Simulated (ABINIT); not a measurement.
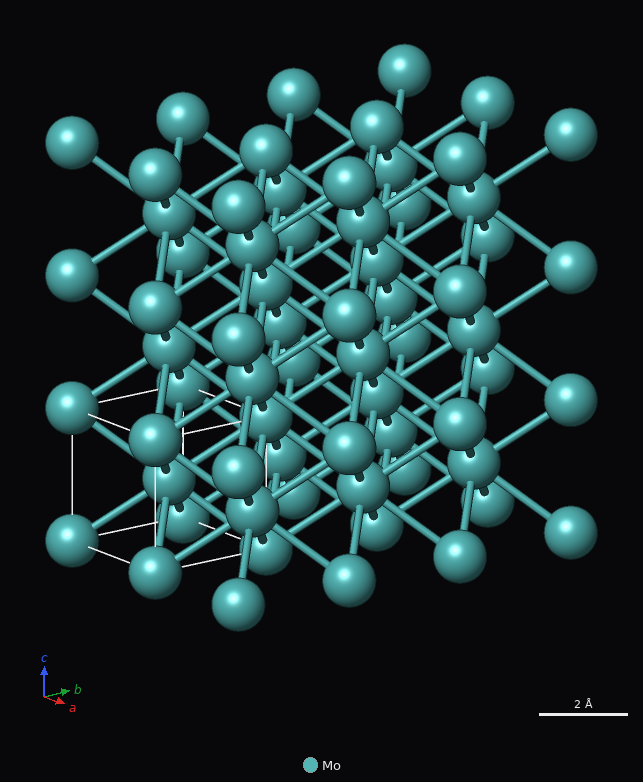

*The structure as given in the input (ball-and-stick view of the cell 2 times as large as that of the calculation, set on its symmetry axes, repeated 2 × 3 × 3, seen at an oblique angle).*

Near neighbours in the crystal (not all of them lie inside the picture): Mo has 8 Mo at 2.74 Å.

# Band-structure run of Mo (part 1 of 3)

The run: band-structure run of Mo (Im-3m, 1 atom in the cell). Method and program: Kohn-Sham DFT of a periodic cell, r2SCAN, SG15 NC PBE v1.2, no spin polarisation (ABINIT 10.8.3).

The structure derives from a Materials Project entry.

### The program's output
```
.Version 10.8.3 of ABINIT
 DATASET    1 : space group Im -3 m (#229); Bravais cI (body-center cubic)
================================================================================
 Values of the parameters that define the memory need for DATASET  1.
     intxc =       0    ionmov =       0      iscf =       7    lmnmax =       6
     lnmax =       6     mgfft =      24  mpssoang =       3    mqgrid =    3001
     natom =       1  nloc_mem =       1    nspden =       1   nspinor =       1
    nsppol =       1      nsym =      48    n1xccc =       0    ntypat =       1
    occopt =       3   xclevel =       2
       mpw =         543          nfft =       13824          nkpt =          72
================================================================================
================================================================================

 DATASET    2 : space group Im -3 m (#229); Bravais cI (body-center cubic)
================================================================================
 Values of the parameters that define the memory need for DATASET  2.
     intxc =       0    ionmov =       0      iscf =      -2    lmnmax =       6
     lnmax =       6     mgfft =      24  mpssoang =       3    mqgrid =    3001
     natom =       1  nloc_mem =       1    nspden =       1   nspinor =       1
    nsppol =       1      nsym =      48    n1xccc =       0    ntypat =       1
    occopt =       3   xclevel =       2
       mpw =         546          nfft =       13824          nkpt =          35
================================================================================
================================================================================

--------------------------------------------------------------------------------
------------- Echo of variables that govern the present computation ------------
--------------------------------------------------------------------------------
 -outvars: echo values of preprocessed input variables --------
            acell      1.0000000000E+00  1.0000000000E+00  1.0000000000E+00 Bohr
              amu      9.59400000E+01
             ecut      2.20000000E+01 Hartree
           enunit           1
           getden1          0
           getden2          1
          getkden1          0
          getkden2          1
             iscf1          7
             iscf2         -2
              ixc     -497498
           jdtset        1    2
           kptopt1          1
           kptopt2         -5
         kptrlatt       12    0    0      0   12    0      0    0   12
          kptrlen1     6.22076133E+01
          kptrlen2     3.00000000E+01
            natom           1
            nband1         11
            nband2         17
           nbdbuf1          0
           nbdbuf2          4
           ndtset           2
           ndivsm1          0
           ndivsm2          6
            ngfft          24      24      24
             nkpt1         72
             nkpt2         35
            nstep         100
             nsym          48
           ntypat           1
           occopt           3
        prtebands           0
           prteig1          0
           prteig2          1
          prtkden           1
           prtvol1          0
           prtvol2         -3
            prtwf           0
            rprim     -2.9929651906E+00  2.9929651906E+00  2.9929651906E+00
                       2.9929651906E+00 -2.9929651906E+00  2.9929651906E+00
                       2.9929651906E+00  2.9929651906E+00 -2.9929651906E+00
           shiftk1     0.00000000E+00  0.00000000E+00  0.00000000E+00
           shiftk2     5.00000000E-01  5.00000000E-01  5.00000000E-01
          spgroup         229
           tolvrs1     1.00000000E-09
           tolvrs2     0.00000000E+00
           tolwfr1     0.00000000E+00
           tolwfr2     1.00000000E-11
           tsmear      1.83746611E-03 Hartree
            typat      1
          usekden           1
            znucl       42.00000

================================================================================

 chkinp: Checking input parameters for consistency, jdtset=   1.

 chkinp: Checking input parameters for consistency, jdtset=   2.

================================================================================
== DATASET  1 ==================================================================

--- !DatasetInfo
iteration_state: {dtset: 1, }
dimensions: {natom: 1, nkpt: 72, mband: 11, nsppol: 1, nspinor: 1, nspden: 1, mpw: 543, }
cutoff_energies: {ecut:  22.0, pawecutdg:  -1.0, }
electrons: {nelect:   1.40000000E+01, charge:   0.00000000E+00, occopt:   3.00000000E+00, tsmear:   1.83746611E-03, }
meta: {optdriver: 0, ionmov: 0, optcell: 0, iscf: 7, paral_kgb: 0, }
...

 Real(R)+Recip(G) space primitive vectors, cartesian coordinates (Bohr,Bohr^-1):
 R(1)= -2.9929652  2.9929652  2.9929652  G(1)=  0.0000000  0.1670584  0.1670584
 R(2)=  2.9929652 -2.9929652  2.9929652  G(2)=  0.1670584  0.0000000  0.1670584
 R(3)=  2.9929652  2.9929652 -2.9929652  G(3)=  0.1670584  0.1670584  0.0000000
 Unit cell volume ucvol=  1.0724202E+02 bohr^3
 Angles (23,13,12)=  1.09471221E+02  1.09471221E+02  1.09471221E+02 degrees

 getcut: wavevector=  0.0000  0.0000  0.0000  ngfft=  24  24  24
         ecut(hartree)=     22.000   => boxcut(ratio)=   2.19267

--- Pseudopotential description ------------------------------------------------
- pspini: atom type   1  psp file is ./Mo_ONCV_PBE-1.2.upf
12 -101130 2 -1 602                           pspcod,pspxc,lmax,lloc,mmax
     nproj     2     2     2

   3.22814787E+02                                ecore*ucvol(ha*bohr**3)
--------------------------------------------------------------------------------

================================================================================

--- !BeginCycle
iteration_state: {dtset: 1, }
solver: {iscf: 7, nstep: 100, nline: 4, wfoptalg: 0, }
tolerances: {tolvrs: 1.00E-09, }
...

     iter   Etot(hartree)      deltaE(h)  residm     vres2
 ETOT  1  -68.557445534907    -6.856E+01 1.261E-01 4.094E+01
 ETOT  2  -68.579419542947    -2.197E-02 2.225E-02 5.748E-01
 ETOT  3  -68.579522741461    -1.032E-04 2.046E-03 3.691E-02
 ETOT  4  -68.579527291392    -4.550E-06 6.029E-04 2.176E-03
 ETOT  5  -68.579528125901    -8.345E-07 1.544E-04 8.440E-05
 ETOT  6  -68.579528140878    -1.498E-08 1.857E-04 2.246E-06
 ETOT  7  -68.579528141733    -8.553E-10 2.798E-05 8.761E-09
 ETOT  8  -68.579528141735    -1.393E-12 4.946E-05 3.852E-11

 At SCF step    8       vres2   =  3.85E-11 < tolvrs=  1.00E-09 =>converged.

Result for kinetic energy density :

--------------------------------------------------------------------------------
 Total kinetic energy density [Ha/Bohr^3]
)     Maximum=    4.0802E+00  at reduced coord.    0.0000    0.0000    0.0000
)     Minimum=    1.2344E-02  at reduced coord.    0.7500    0.5000    0.2500
   Integrated=    2.1229E+01
--------------------------------------------------------------------------------

 Cartesian components of stress tensor (hartree/bohr^3)
  sigma(1 1)=  1.86282167E-04  sigma(3 2)=  0.00000000E+00
  sigma(2 2)=  1.86282167E-04  sigma(3 1)=  0.00000000E+00
  sigma(3 3)=  1.86282167E-04  sigma(2 1)=  0.00000000E+00

--- !ResultsGS
iteration_state: {dtset: 1, }
comment   : Summary of ground state results
lattice_vectors:
- [ -2.9929652,   2.9929652,   2.9929652, ]
- [  2.9929652,  -2.9929652,   2.9929652, ]
- [  2.9929652,   2.9929652,  -2.9929652, ]
lattice_lengths: [   5.18397,    5.18397,    5.18397, ]
lattice_angles: [109.471, 109.471, 109.471, ] # degrees, (23, 13, 12)
lattice_volume:   1.0724202E+02
convergence: {deltae: -1.393E-12, res2:  3.852E-11, residm:  4.946E-05, diffor: null, }
etotal    :  -6.85795281E+01
entropy   :   0.00000000E+00
fermie    :   5.51203575E-01
cartesian_stress_tensor: # hartree/bohr^3
- [  1.86282167E-04,   0.00000000E+00,   0.00000000E+00, ]
- [  0.00000000E+00,   1.86282167E-04,   0.00000000E+00, ]
- [  0.00000000E+00,   0.00000000E+00,   1.86282167E-04, ]
pressure_GPa:  -5.4806E+00
xred      :
- [  0.0000E+00,   0.0000E+00,   0.0000E+00, Mo]
cartesian_forces: # hartree/bohr
- [ -0.00000000E+00,  -0.00000000E+00,  -0.00000000E+00, ]
force_length_stats: {min:   0.00000000E+00, max:   0.00000000E+00, mean:   0.00000000E+00, }
...

 Integrated electronic density in atomic spheres:
 ------------------------------------------------
 Atom  Sphere_radius  Integrated_density
    1        2.00000         10.44990220
================================================================================

 ----iterations are completed or convergence reached----

 Mean square residual over all n,k,spin=   18.165E-08; max=  49.463E-06
 reduced coordinates (array xred) for    1 atoms
       0.000000000000      0.000000000000      0.000000000000
 rms dE/dt=  0.0000E+00; max dE/dt=  0.0000E+00; dE/dt below (all hartree)
    1       0.000000000000      0.000000000000      0.000000000000

 cartesian coordinates (angstrom) at end:
    1      0.00000000000000     0.00000000000000     0.00000000000000

 cartesian forces (hartree/bohr) at end:
    1     -0.00000000000000    -0.00000000000000    -0.00000000000000
 frms,max,avg= 0.0000000E+00 0.0000000E+00   0.000E+00  0.000E+00  0.000E+00 h/b

 cartesian forces (eV/Angstrom) at end:
    1     -0.00000000000000    -0.00000000000000    -0.00000000000000
 frms,max,avg= 0.0000000E+00 0.0000000E+00   0.000E+00  0.000E+00  0.000E+00 e/A
 length scales=  1.000000000000  1.000000000000  1.000000000000 bohr
              =  0.529177210544  0.529177210544  0.529177210544 angstroms
 Fermi (or HOMO) energy (eV) =  14.99901   Average Vxc (eV)= -14.57874
 Eigenvalues (   eV  ) for nkpt=  72  k points:
 kpt#   1, nband= 11, wtk=  0.00058, kpt=  0.0000  0.0000  0.0000 (reduced coord)
 -48.71123  -20.96623  -20.96623  -20.96623    7.21883   13.62330   13.62330   13.62330
  16.92589   16.92589   30.67719
 prteigrs : prtvol=0 or 1, do not print more k-points.

--- !EnergyTerms
iteration_state     : {dtset: 1, }
comment             : Components of total free energy in Hartree
kinetic             :  2.12290069571008E+01
hartree             :  9.19988002696215E+00
xc                  : -7.81078081488543E+00
Ewald energy        : -5.95805255557276E+01
psp_core            :  3.01015203567202E+00
local_psp           : -3.98750586378686E+01
non_local_psp       :  5.24788999428829E+00
internal            : -6.85794359944585E+01
'-kT*entropy'       : -9.21472760557814E-05
total_energy        : -6.85795281417345E+01
total_energy_eV     : -1.86614402883186E+03
band_energy         : -5.68081937275913E+00
...

 Cartesian components of stress tensor (hartree/bohr^3)
  sigma(1 1)=  1.86282167E-04  sigma(3 2)=  0.00000000E+00
  sigma(2 2)=  1.86282167E-04  sigma(3 1)=  0.00000000E+00
  sigma(3 3)=  1.86282167E-04  sigma(2 1)=  0.00000000E+00

-Cartesian components of stress tensor (GPa)         [Pressure= -5.4806E+00 GPa]
- sigma(1 1)=  5.48061056E+00  sigma(3 2)=  0.00000000E+00
- sigma(2 2)=  5.48061056E+00  sigma(3 1)=  0.00000000E+00
- sigma(3 3)=  5.48061056E+00  sigma(2 1)=  0.00000000E+00

================================================================================
== DATASET  2 ==================================================================

--- !DatasetInfo
iteration_state: {dtset: 2, }
dimensions: {natom: 1, nkpt: 35, mband: 17, nsppol: 1, nspinor: 1, nspden: 1, mpw: 546, }
cutoff_energies: {ecut:  22.0, pawecutdg:  -1.0, }
electrons: {nelect:   1.40000000E+01, charge:   0.00000000E+00, occopt:   3.00000000E+00, tsmear:   1.83746611E-03, }
meta: {optdriver: 0, ionmov: 0, optcell: 0, iscf: -2, paral_kgb: 0, }
...

 mkfilename : getden/=0, take file _DEN from output of DATASET   1.

 mkfilename : getkden/=0, take file _KDEN from output of DATASET   1.

 Real(R)+Recip(G) space primitive vectors, cartesian coordinates (Bohr,Bohr^-1):
 R(1)= -2.9929652  2.9929652  2.9929652  G(1)=  0.0000000  0.1670584  0.1670584
 R(2)=  2.9929652 -2.9929652  2.9929652  G(2)=  0.1670584  0.0000000  0.1670584
 R(3)=  2.9929652  2.9929652 -2.9929652  G(3)=  0.1670584  0.1670584  0.0000000
 Unit cell volume ucvol=  1.0724202E+02 bohr^3
 Angles (23,13,12)=  1.09471221E+02  1.09471221E+02  1.09471221E+02 degrees

 getcut: wavevector=  0.0000  0.0000  0.0000  ngfft=  24  24  24
         ecut(hartree)=     22.000   => boxcut(ratio)=   2.19267
--------------------------------------------------------------------------------
```

Launch command: `mpirun --bind-to none -np 4 abinit run.abi > log 2>&1`.
